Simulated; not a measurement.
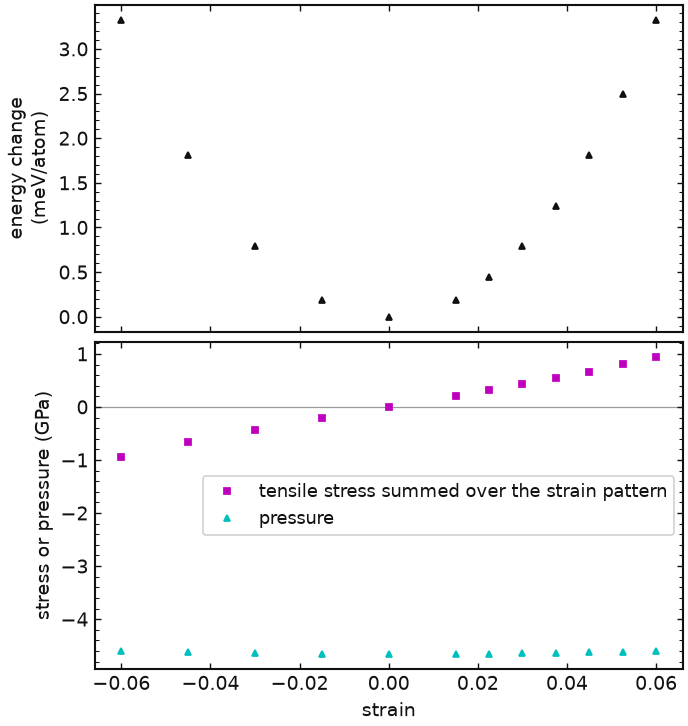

The picture above shows the energy change, tensile stress summed over the strain pattern and pressure against strain for YSe, space group Fm-3m (No. 225).

Structure:
```
CELL_PARAMETERS angstrom
0.00000 2.87500 2.87500
2.87500 0.00000 2.87500
2.87500 2.87500 0.00000
ATOMIC_POSITIONS crystal
Y 0.00000 0.00000 0.00000
Se 0.50000 0.50000 0.50000
```

Method: homogeneous strain of a crystal along one Voigt pattern with engineering shear, fractional coordinates fixed, by plane-wave density functional theory with PAW datasets, free energies less that of the undisturbed cell, pressure positive in compression; scalar-relativistic. Level: LDA, no spin polarisation.

| setting | value |
| --- | --- |
| wave cutoff | 420 eV |
| k mesh | 14×14×14 |
| occupations | Gaussian |
| smearing width | 0.15 eV |
| k shift | (0, 0, 0) (mesh steps) |
| start | as given |
| strain pattern | (0, 0, 0, 1, 0, 0) (xx yy zz yz xz xy with engineering shear) |

The points at strain −0.045, −0.015, 0.03 and 0.06 follow from computed ones by symmetry.

Where does the curve of the energy change have its lowest point?

Answer. The lowest computed point is at strain 0.0000 (0.00 meV/atom).

What does the tensile stress summed over the strain pattern do across the range?

Answer. It rises from −0.942 GPa at strain −0.0600 to 0.942 GPa at 0.0600, and changes sign near 0.000.

How does the pressure vary with strain?

Answer. It goes from −4.597 GPa at strain −0.0600 to −4.597 GPa at 0.0600, not monotonically, with a low of −4.661 GPa at 0.0000.

Which elastic constant follows from the slope of the stress, and how large is it?

Answer. The slope of stress against strain at the start, which at zero pressure is the clamped-ion constant C44, is 13.8 GPa.

Caveats: no spin polarisation, a magnetic state may lie lower; reference crystal is not relaxed.

Cost: 8 of the runs behind this (LDA single point; inputs of 2 atoms) took 3.1 to 12 s of wall time each (median 12 s), on one thread (processor not recorded). The program was a development build.
